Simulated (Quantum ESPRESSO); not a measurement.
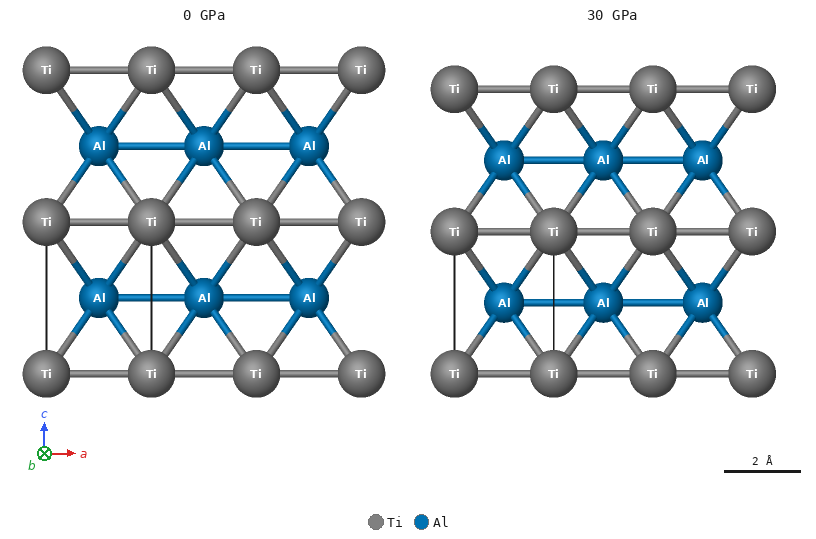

A crystal of TiAl (set up in P4/mmm), relaxed (cell and atoms) at several target pressures. The picture shows the first and the last member. The picture is a ball-and-stick view of the cell of the calculation, repeated 3 × 1 × 2 with one cell outlined, seen along the b axis.

Computed with Quantum ESPRESSO 7.5: PBEsol, GBRV 1.5 PBEsol. Settings: plane-wave cutoff 707.5 eV; k-point mesh 9 × 9 × 7; occupations fermi-dirac; smearing width 0.05 eV; no spin polarisation.

```tsv
pressure (GPa)	volume (Å³/atom)	a (Å)	c (Å)
0	15.765	2.794	4.039
2	15.514	2.779	4.017
5	?	?	?
10	14.669	2.729	3.938
20	13.852	2.679	3.860
30	13.201	2.641	3.787
```

### Estimate the missing row from the others, and compare with the calculation.

Murnaghan's form V = V₀(1 + B′P/B₀)^(−1/B′), with V₀ = 15.765 Å³ from the row at zero pressure, fits the other rows with B₀ = 122 GPa and B′ = 3.48 (largest miss 0.005 Å³). At 5 GPa it gives 15.765 × (1 + 3.48 × 5/122)^(−1/3.48) = 15.172 Å³ per atom. The calculation gives 15.172 Å³/atom (a = 2.759 Å, c = 3.985 Å). The estimate is right to the digits shown. From the first member to the last: Al–Ti 2.825 → 2.659 Å, Ti–Ti 2.794 → 2.641 Å, Al–Al 2.794 → 2.641 Å.

The whole series:

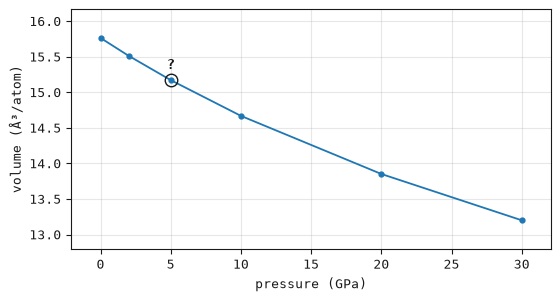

Each member starts from this one structure; whether another phase lies lower wasn't checked.

Time and hardware: 6 timed runs behind this (PBEsol cell relaxation; inputs of 2 atoms) needed 34 to 56 s of wall time each (median 47 s), on 2 MPI ranks of Arm Neoverse V2. Launch command: `OMP_NUM_THREADS=1 mpirun -n 2 pw.x -nk 2 -in pw.in > pw.out`. The hosts were shared, so the times are rough.
